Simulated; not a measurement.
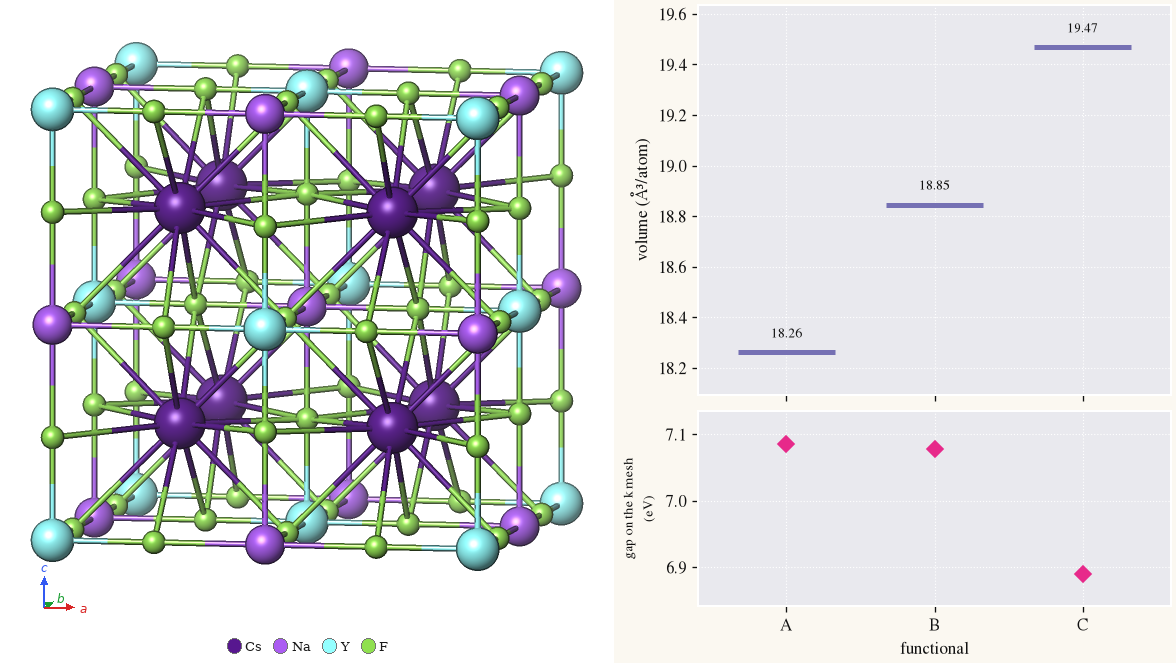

Plotted: volume by functional, with the gap on the k mesh below, for Cs₂NaYF₆, space group Fm-3m (No. 225). The labels are replaced by letters. In alphabetical order the cases are: PBE; PBE+D3(BJ); PBEsol. The conventional cell is drawn beside the plot.

Structure:
```cif
data_structure
_symmetry_space_group_name_H-M 'P 1'
_symmetry_Int_Tables_number 1
_cell_length_a 6.4928
_cell_length_b 6.4928
_cell_length_c 6.4928
_cell_angle_alpha 60.000
_cell_angle_beta 60.000
_cell_angle_gamma 60.000
_cell_volume 193.54
loop_
_atom_site_label
_atom_site_type_symbol
_atom_site_fract_x
_atom_site_fract_y
_atom_site_fract_z
_atom_site_occupancy
Cs1 Cs 0.25000 0.25000 0.25000 1
Cs2 Cs 0.75000 0.75000 0.75000 1
Na1 Na 0.50000 0.50000 0.50000 1
Y1 Y 0.00000 0.00000 0.00000 1
F1 F 0.76146 0.23854 0.23854 1
F2 F 0.23854 0.76146 0.23854 1
F3 F 0.23854 0.76146 0.76146 1
F4 F 0.76146 0.23854 0.76146 1
F5 F 0.23854 0.23854 0.76146 1
F6 F 0.76146 0.76146 0.23854 1
```

Calculation: volume and cell lengths of one structure relaxed by several density functionals; plane waves with PAW datasets, Γ-centred k mesh. All runs: no spin polarisation.

```tsv
setting	value
occupations	Gaussian
smearing width	0.02 eV
```

The space group named is that of the starting cell.

> Which letter stands for which functional?

A: PBEsol (18.3 Å³/atom); B: PBE+D3(BJ) (18.8 Å³/atom); C: PBE (19.5 Å³/atom).

Wall times with 10 atoms in the input, where recorded: PBE cell relaxation, 43 s; PBEsol cell relaxation, 59 s; PBE+D3(BJ) cell relaxation, 84 s. They ran on 2 threads of AMD EPYC (Zen 3). Launch command: `dft run input.yaml --threads 2 --pin off --max-ram 5120MiB --backend cpu --events-out ev --progress --plain --runs-dir out`. This isn't a like-for-like benchmark. The hosts were shared with other jobs. The program was a development build.
